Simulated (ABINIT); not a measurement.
# Run report: LiBe, positron calculation (part 2 of 2)

Continued. System: LiBe (4 atoms in the cell). Method: Kohn-Sham DFT of a periodic cell, PBEsol, JTH PAW PBE v2.0, no spin polarisation (ABINIT 10.8.3); cutoff 435.38 eV, 10×6×5 k-mesh, Gaussian smearing of 0.2 eV. The structure derives from a Materials Project entry. The geometry was changed: volume scaled by 0.92.

Geometry of the input (Å; fractional positions):
```
2.2331  0.0000  0.0000
0.0000  3.5137  0.0000
-0.3907  0.0000  5.3624
Be 0.2436  0.7500  0.4238
Be 0.7564  0.2500  0.5762
Li 0.2632  0.7500  0.8451
Li 0.7368  0.2500  0.1549
```

The program's output, continued:
```
 Mean square residual over all n,k,spin=   62.232E-08; max=  36.225E-05
 reduced coordinates (array xred) for    4 atoms
       0.243581920000      0.750000000000      0.423828360000
       0.756418080000      0.250000000000      0.576171640000
       0.263152440000      0.750000000000      0.845142260000
       0.736847560000      0.250000000000      0.154857740000
 rms dE/dt=  9.2990E-03; max dE/dt=  1.9227E-02; dE/dt below (all hartree)
    1      -0.000144781568      0.000000000000      0.019226694210
    2       0.000144781568      0.000000000000     -0.019226694210
    3      -0.000256548152      0.000000000000     -0.012209742395
    4       0.000256548152     -0.000000000000      0.012209742395

 cartesian coordinates (angstrom) at end:
    1      0.37832814583191     2.63530697400000     2.27273455899340
    2      1.46399204446809     0.87843565800000     3.08965921520660
    3      0.25741000347344     2.63530697400000     4.53198559333732
    4      1.58491018682656     0.87843565800000     0.83040818086268

 cartesian forces (hartree/bohr) at end:
    1      0.00003430961695    -0.00000000000000    -0.00189484827700
    2     -0.00003430961695    -0.00000000000000     0.00189484827700
    3      0.00006079550673    -0.00000000000000     0.00120932410798
    4     -0.00006079550673     0.00000000000000    -0.00120932410798
 frms,max,avg= 9.1813108E-04 1.8948483E-03   0.000E+00  0.000E+00  0.000E+00 h/b

 cartesian forces (eV/Angstrom) at end:
    1      0.00176427143902    -0.00000000000000    -0.09743701602313
    2     -0.00176427143902    -0.00000000000000     0.09743701602313
    3      0.00312623065163    -0.00000000000000     0.06218594592370
    4     -0.00312623065163     0.00000000000000    -0.06218594592370
 frms,max,avg= 4.7212198E-02 9.7437016E-02   0.000E+00  0.000E+00  0.000E+00 e/A
 length scales=  1.000000000000  1.000000000000  1.000000000000 bohr
              =  0.529177210544  0.529177210544  0.529177210544 angstroms
 Fermi (or HOMO) energy (hartree) =   0.10436   Average Vxc (hartree)=  -0.33537
 Eigenvalues (hartree) for nkpt= 104  k points:
 kpt#   1, nband= 11, wtk=  0.00333, kpt=  0.0000  0.0000  0.0000 (reduced coord)
  -3.51247   -3.51184   -1.56239   -1.56013   -0.17649   -0.00816    0.02592    0.07990
   0.28439    0.32665    0.33746
      occupation numbers for kpt#   1
   2.00000    2.00000    2.00000    2.00000    2.00000    2.00000    2.00000    2.00000
   0.00000    0.00000    0.00000
 prteigrs : prtvol=0 or 1, do not print more k-points.

--- !EnergyTerms
iteration_state     : {dtset: 1, }
comment             : Components of total free energy in Hartree
kinetic             :  7.10502519561589E+00
hartree             :  6.12463095953602E+00
xc                  : -2.92188453434529E+00
Ewald energy        : -1.62400445756193E+01
psp_core            :  9.59686410059903E-01
local_psp           : -1.78620123461837E+01
PAW spherical_terms : -2.14141714746220E+01
internal            : -4.42487703655586E+01
'-kT*entropy'       : -7.63485186255562E-04
total_energy        : -4.42495338507448E+01
total_energy_eV     : -1.20409115681723E+03
...

--- !EnergyTermsDC
iteration_state     : {dtset: 1, }
comment             : '"Double-counting" decomposition of free energy'
band_energy         : -2.03220737857838E+01
Ewald energy        : -1.62400445756193E+01
psp_core            :  9.59686410059903E-01
xc_dc               : -5.25131416073618E+00
PAW spherical_terms : -3.39502664831064E+00
internal            : -4.42487727603901E+01
'-kT*entropy'       : -7.63485186255562E-04
total_energy_dc     : -4.42495362455764E+01
total_energy_dc_eV  : -1.20409122198391E+03
...

 Cartesian components of stress tensor (hartree/bohr^3)
  sigma(1 1)= -1.19917272E-04  sigma(3 2)=  0.00000000E+00
  sigma(2 2)= -7.54881359E-05  sigma(3 1)=  8.50217343E-06
  sigma(3 3)= -2.99510153E-05  sigma(2 1)=  0.00000000E+00

-Cartesian components of stress tensor (GPa)         [Pressure=  2.2101E+00 GPa]
- sigma(1 1)= -3.52808796E+00  sigma(3 2)=  0.00000000E+00
- sigma(2 2)= -2.22093764E+00  sigma(3 1)=  2.50142579E-01
- sigma(3 3)= -8.81189292E-01  sigma(2 1)=  0.00000000E+00

================================================================================
== DATASET  2 ==================================================================

--- !DatasetInfo
iteration_state: {dtset: 2, }
dimensions: {natom: 4, nkpt: 1, mband: 1, nsppol: 1, nspinor: 1, nspden: 1, mpw: 430, }
cutoff_energies: {ecut:  16.0, pawecutdg:  32.0, }
electrons: {nelect:   1.00000000E+00, charge:   0.00000000E+00, occopt:   2.00000000E+00, tsmear:   1.00000000E-02, }
meta: {optdriver: 0, ionmov: 0, optcell: 0, iscf: 17, paral_kgb: 0, }
...

 mkfilename : getden/=0, take file _DEN from output of DATASET   1.

 Real(R)+Recip(G) space primitive vectors, cartesian coordinates (Bohr,Bohr^-1):
 R(1)=  4.2198538  0.0000000  0.0000000  G(1)=  0.2369750  0.0000000  0.0172672
 R(2)=  0.0000000  6.6400113  0.0000000  G(2)=  0.0000000  0.1506022  0.0000000
 R(3)= -0.7383732  0.0000000 10.1334556  G(3)=  0.0000000  0.0000000  0.0986830
 Unit cell volume ucvol=  2.8393818E+02 bohr^3
 Angles (23,13,12)=  9.00000000E+01  9.41674862E+01  9.00000000E+01 degrees

 Coarse grid specifications (used for wave-functions):

 getcut: wavevector=  0.0000  0.0000  0.0000  ngfft=  16  24  40
         ecut(hartree)=     16.000   => boxcut(ratio)=   2.00732

 Fine grid specifications (used for densities):

 getcut: wavevector=  0.0000  0.0000  0.0000  ngfft=  24  36  54
         ecut(hartree)=     32.000   => boxcut(ratio)=   2.08740

--- Pseudopotential description ------------------------------------------------
- pspini: atom type   1  psp file is ./Be.GGA_PBE-JTH.xml
 Pseudopotential format is: paw10
 basis_size (lnmax)=  4 (lmn_size=  8), orbitals=   0   0   1   1
 Spheres core radius: rc_sph= 1.60727588
 Shapefunction is SIN type: shapef(r)=[sin(pi*r/rshp)/(pi*r/rshp)]**2
 Radius for shape functions =  1.40108027
 Compensation charge density is not taken into account in XC energy/potential

- pspini: atom type   2  psp file is ./Li.GGA_PBE-JTH.xml
 Pseudopotential format is: paw10
 basis_size (lnmax)=  5 (lmn_size=  9), orbitals=   0   0   0   1   1
 Spheres core radius: rc_sph= 1.60264751
 Shapefunction is BESSEL type: shapef(r,l)=aa(1,l)*jl(q(1,l)*r)+aa(2,l)*jl(q(2,l)*r)
 Radius for shape functions =  1.30023672
 Compensation charge density is not taken into account in XC energy/potential

--------------------------------------------------------------------------------

================================================================================

--- !BeginCycle
iteration_state: {dtset: 2, }
solver: {iscf: 17, nstep: 80, nline: 10, wfoptalg: 10, }
tolerances: {toldfe: 1.00E-07, }
...

     iter   Etot(hartree)      deltaE(h)  residm     nres2
 ETOT  1  -44.562076814958    -4.456E+01 2.617E-03 1.107E-01
 ETOT  2  -44.562103977331    -2.716E-05 2.960E-09 3.585E-02
 ETOT  3  -44.562104835562    -8.582E-07 5.760E-16 3.637E-03
 ETOT  4  -44.562104374269     4.613E-07 4.971E-17 9.535E-05
 ETOT  5  -44.562104473766    -9.950E-08 7.071E-19 9.092E-06
 ETOT  6  -44.562104552328    -7.856E-08 8.678E-20 3.877E-08

 At SCF step    6, etot is converged :
  for the second time, diff in etot=  7.856E-08 < toldfe=  1.000E-07

--- !ResultsGS
iteration_state: {dtset: 2, }
comment   : Summary of ground state results
lattice_vectors:
- [  4.2198538,   0.0000000,   0.0000000, ]
- [  0.0000000,   6.6400113,   0.0000000, ]
- [ -0.7383732,   0.0000000,  10.1334556, ]
lattice_lengths: [   4.21985,    6.64001,   10.16032, ]
lattice_angles: [ 90.000,  94.167,  90.000, ] # degrees, (23, 13, 12)
lattice_volume:   2.8393818E+02
convergence: {deltae: -7.856E-08, res2:  3.877E-08, residm:  8.678E-20, diffor:  0.000E+00, }
etotal    :  -4.45621046E+01
entropy   :   0.00000000E+00
fermie    :  -3.12565417E-01
cartesian_stress_tensor: null
pressure_GPa: null
xred      :
- [  2.4358E-01,   7.5000E-01,   4.2383E-01, Be]
- [  7.5642E-01,   2.5000E-01,   5.7617E-01, Be]
- [  2.6315E-01,   7.5000E-01,   8.4514E-01, Li]
- [  7.3685E-01,   2.5000E-01,   1.5486E-01, Li]
cartesian_forces: null
force_length_stats: {min: null, max: null, mean: null, }
...

 Integrated electronic density in atomic spheres:
 ------------------------------------------------
 Atom  Sphere_radius  Integrated_density
    1        1.60728          0.02596378
    2        1.60728          0.02596378
    3        1.60265          0.03918896
    4        1.60265          0.03918896

--------------------------------------------------------------------------------
 Results for electron-positron annihilation:

 # Zero-positron density limit of Arponen and Pajanne fitted by Sterne & Kaiser
   + GGA corrections
   Ref.: P.A. Sterne and J.H. Kaiser, Phys. Rev. B 43, 13892 (1991)
         B. Barbiellini, M.J. Puska, T. Torsti and R.M. Nieminen, Phys. Rev. B 51, 7341 (1995)
 # Enhancement factor of Sterne & Kaiser
   Ref.: P.A. Sterne and J.H. Kaiser, Phys. Rev. B 43, 13892 (1991)

 Positron lifetime                         (ps)   =  2.05096575E+02
 Positron lifetime with IPM for core elec. (ps)   =  2.05096575E+02
 Annihilation rate                         (ns-1) =  4.87575183E+00
 Annihilation rate with IPM for core elec. (ns-1) =  4.87575183E+00

 Annihilation rate core/valence decomposition:
   Core    contribution to ann.rate          (ns-1) =  0.00000000E+00
   Valence contribution to ann.rate          (ns-1) =  4.87575183E+00
   Core    contribution to ann.rate with IPM (ns-1) =  0.00000000E+00
   Valence contribution to ann.rate with IPM (ns-1) =  4.87575183E+00

 Annihilation rate PAW decomposition:
   Plane-wave contribution to ann.rate          (ns-1) =  4.82246084E+00
   Plane-wave valence contribution to ann.rate  (ns-1) =  4.82246084E+00
   On-site core contribution to ann.rate        (ns-1) =  0.00000000E+00
   On-site valence contribution to ann.rate     (ns-1) =  5.32909859E-02
   Plane-wave contribution to ann.rate with IPM (ns-1) =  4.82246084E+00
   Plane-wave core contrb. to ann.rate with IPM (ns-1) =  0.00000000E+00

      (*) IPM=Independent particle Model

================================================================================

 ----iterations are completed or convergence reached----

 Mean square residual over all n,k,spin=   86.775E-21; max=  86.775E-21
 reduced coordinates (array xred) for    4 atoms
       0.243581920000      0.750000000000      0.423828360000
       0.756418080000      0.250000000000      0.576171640000
       0.263152440000      0.750000000000      0.845142260000
       0.736847560000      0.250000000000      0.154857740000
 rms dE/dt=  0.0000E+00; max dE/dt=  0.0000E+00; dE/dt below (all hartree)
    1       0.000000000000      0.000000000000      0.000000000000
    2       0.000000000000      0.000000000000      0.000000000000
    3       0.000000000000      0.000000000000      0.000000000000
    4       0.000000000000      0.000000000000      0.000000000000

 cartesian coordinates (angstrom) at end:
    1      0.37832814583191     2.63530697400000     2.27273455899340
    2      1.46399204446809     0.87843565800000     3.08965921520660
    3      0.25741000347344     2.63530697400000     4.53198559333732
    4      1.58491018682656     0.87843565800000     0.83040818086268
 length scales=  1.000000000000  1.000000000000  1.000000000000 bohr
              =  0.529177210544  0.529177210544  0.529177210544 angstroms
 Fermi (or HOMO) energy (hartree) =  -0.31257   Average Vxc (hartree)=  -0.29460
 Eigenvalues (hartree) for nkpt=   1  k points:
 kpt#   1, nband=  1, wtk=  1.00000, kpt=  0.0000  0.0000  0.0000 (reduced coord)
  -0.31257

--- !EnergyTerms
iteration_state     : {dtset: 2, }
comment             : Components of total free energy in Hartree
kinetic             :  3.92227474204547E-02
local_psp           : -3.15817461138546E-01
PAW spherical_terms :  1.47065162677493E-02
positronic          : -2.61888197450336E-01
electronic          : -4.42495362455764E+01
electron_positron_interaction: -5.05027075451098E-02
total_energy        : -4.45619271505718E+01
total_energy_eV     : -1.21259181155948E+03
...

--- !EnergyTermsDC
iteration_state     : {dtset: 2, }
comment             : '"Double-counting" decomposition of free energy'
band_energy         : -3.12565416854806E-01
PAW spherical_terms :  0.00000000000000E+00
electron_positron_dc:  5.04998176478539E-02
positronic          : -2.62065599206946E-01
electronic          : -4.42495362455764E+01
electron_positron_interaction: -5.05027075451098E-02
total_energy_dc     : -4.45621045523284E+01
total_energy_dc_eV  : -1.21259663890720E+03
...

== END DATASET(S) ==============================================================
================================================================================

 -outvars: echo values of variables after computation  --------
            acell      1.0000000000E+00  1.0000000000E+00  1.0000000000E+00 Bohr
           etotal1    -4.4249536246E+01
           etotal2    -4.4562104552E+01
            fcart1     3.4309616949E-05 -5.2155022677E-29 -1.8948482770E-03
                      -3.4309616949E-05 -8.6845835027E-29  1.8948482770E-03
                       6.0795506734E-05 -5.2155022677E-29  1.2093241080E-03
                      -6.0795506734E-05  1.9115588038E-28 -1.2093241080E-03
            fcart2     9.9999999999E+99  9.9999999999E+99  9.9999999999E+99
                       9.9999999999E+99  9.9999999999E+99  9.9999999999E+99
                       9.9999999999E+99  9.9999999999E+99  9.9999999999E+99
                       9.9999999999E+99  9.9999999999E+99  9.9999999999E+99
            rprim      4.2198538289E+00  0.0000000000E+00  0.0000000000E+00
                       0.0000000000E+00  6.6400112514E+00  0.0000000000E+00
                      -7.3837323304E-01  0.0000000000E+00  1.0133455613E+01
           strten1    -1.1991727242E-04 -7.5488135903E-05 -2.9951015267E-05
                       0.0000000000E+00  8.5021734339E-06  0.0000000000E+00
           strten2     9.9999999999E+99  9.9999999999E+99  9.9999999999E+99
                       9.9999999999E+99  9.9999999999E+99  9.9999999999E+99
           xangst      3.7832814583E-01  2.6353069740E+00  2.2727345590E+00
                       1.4639920445E+00  8.7843565800E-01  3.0896592152E+00
                       2.5741000347E-01  2.6353069740E+00  4.5319855933E+00
                       1.5849101868E+00  8.7843565800E-01  8.3040818086E-01
             xred      2.4358192000E-01  7.5000000000E-01  4.2382836000E-01
                       7.5641808000E-01  2.5000000000E-01  5.7617164000E-01
                       2.6315244000E-01  7.5000000000E-01  8.4514226000E-01
                       7.3684756000E-01  2.5000000000E-01  1.5485774000E-01
 Calculation completed.
```

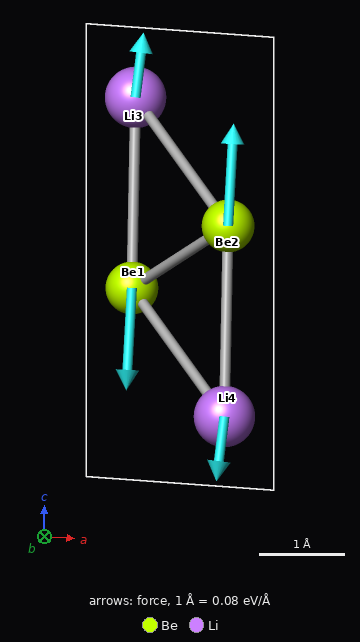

Forces on the atoms as teal arrows (ball-and-stick view of the cell of the calculation, along the b axis; atoms are numbered from 1 in the order of the input). The largest act on Be1, Be2 (0.10 eV/Å); Li3, Li4 (0.06 eV/Å). The geometry is not a stationary point of this energy.

Run time: the ABINIT run behind this (4 atoms in its input) took 24 s of wall time on one thread of Arm Neoverse V1. Launch command: `abinit run.abi > log 2>&1`. The host was shared with other jobs.
